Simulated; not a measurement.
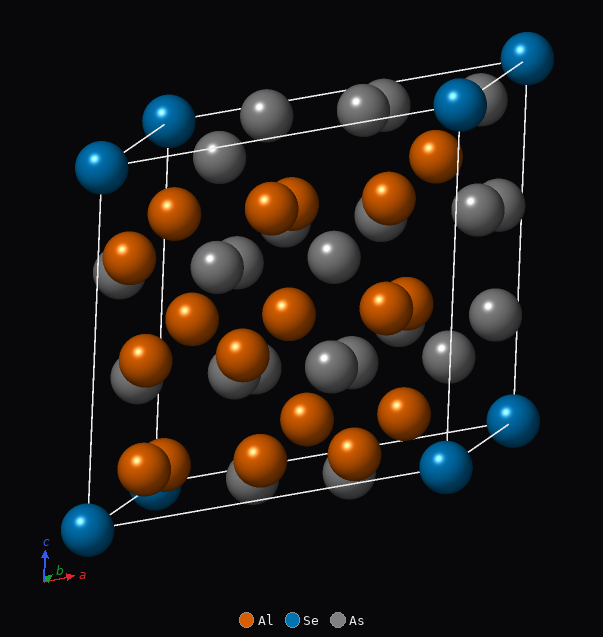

A spheres-only rendering, viewed slightly off an axis. The simulation cell is outlined; an atom on or near a face, edge or corner is repeated at each equivalent position. Cell: a = 9.649 Å, b = 9.649 Å, c = 9.649 Å, α = 77.85°, β = 77.85°, γ = 77.85°.

The solid is Al18As17Se. Atoms per cell: 36 (18 Al, 17 As, 1 Se). Se bonds to four Al in a tetrahedral arrangement at about 2.6 Å. Each As atom has four Al in a tetrahedral arrangement at about 2.5 Å around it.

The model was built from a structure listed in the Materials Project, repeated into a supercell with a point defect put in. The atoms were relaxed in a fixed cell with the program, DFT PBE, scalar-relativistic, plane waves, PAW.

The PBE relaxation behind this (36 atoms in its input) took 26 s on 4 threads of AMD EPYC 9R45 (Zen 5), with a peak memory of 3.2 GiB. The host was shared, so the time is rough. The program was a development build.
